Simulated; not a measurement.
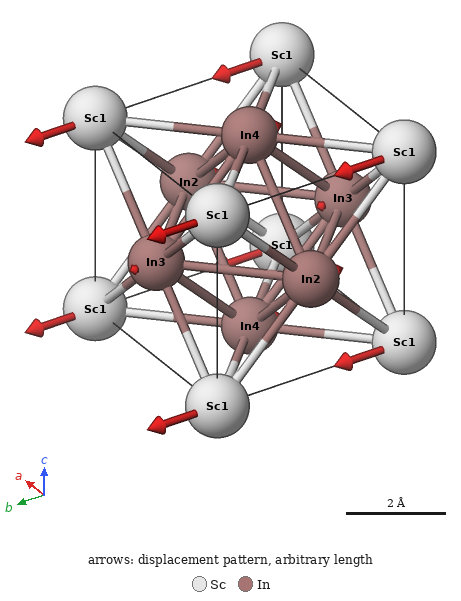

One vibrational mode of a crystal of ScIn₃ at the zone centre. The red arrows are the displacements of the atoms (eigenvector over the root of the mass), of arbitrary overall length and sign. Style: ball-and-stick. Shown: the cell of the calculation, from a free direction.

Method: DFT PBE, scalar-relativistic, plane waves, PAW. (plane-wave cutoff 420 eV; k-point mesh 10 × 10 × 10; occupations fermi dirac; smearing width 0.15 eV; no spin polarisation)

The frequencies depend somewhat on the k-mesh and the smearing.

What mode is this, and where does it lie in the spectrum?

This is the T₁u mode (triply degenerate; one member of the set is drawn) at 175 cm⁻¹, the highest optical level, infrared-active by symmetry. All motion is along b; the kinetic energy is shared as Sc 70 %, In 30 %. In this calculation the crystal has no gap, so free carriers would screen its infrared response.

Timing: the PBE phonon run behind this took 21 min (wall time) on one thread of Intel Xeon at 2.7 GHz, with a peak memory of 1.7 GiB. The host was shared with other jobs. The program was a development build.
